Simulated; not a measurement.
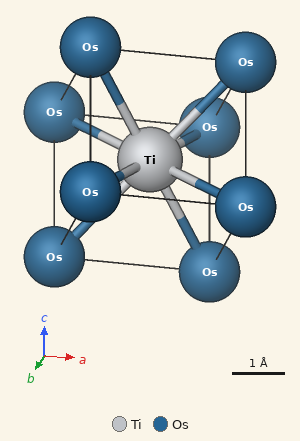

Lattice vibrations of crystalline TiOs at 0.98 times its rest volume, space group Pm-3m (No. 221), at the zone centre. A ball-and-stick model of the cell of the calculation, seen from a free direction.

Computed with DFT PBE, scalar-relativistic, plane waves, PAW.

Input
```yaml
crystal:
  lattice:
    - [3.0737596141, 0.0, 0.0]
    - [0.0, 3.0737596141, 0.0]
    - [0.0, 0.0, 3.0737596141]
  atoms:
    - { symbol: Ti, position: [0.5, 0.5, 0.5] }
    - { symbol: Os, position: [0.0, 0.0, 0.0] }
basis:
  ecutwfc: 420
kpoints:
  mp_grid: { grid: [14, 14, 14] }
hamiltonian:
  xc: pbe
scf:
  occupations: { method: fermi_dirac, width: 0.15 }
output:
  eigenvalues: true
phonons:
  method: dfpt
  eigenvectors: true
```

The frequencies depend somewhat on the k-mesh and the smearing.

> Give the spectrum at this point.

The calculation's cell holds 2 atoms, so there are 3 optical modes, in 1 level. The optical modes span T₁u. No level is unstable.

```tsv
level	symmetry	frequency (cm⁻¹)	activity
1	T₁u	233	infrared-active
```

In this calculation the crystal has no gap, so free carriers would screen its infrared response.

The modes drawn as arrows (one member of each degenerate set):

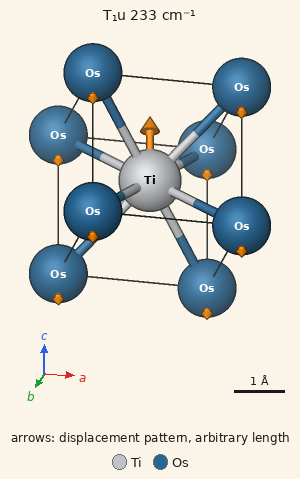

The PBE phonon run behind this took 23 s of wall time on one thread (processor not recorded). The program was a development build.
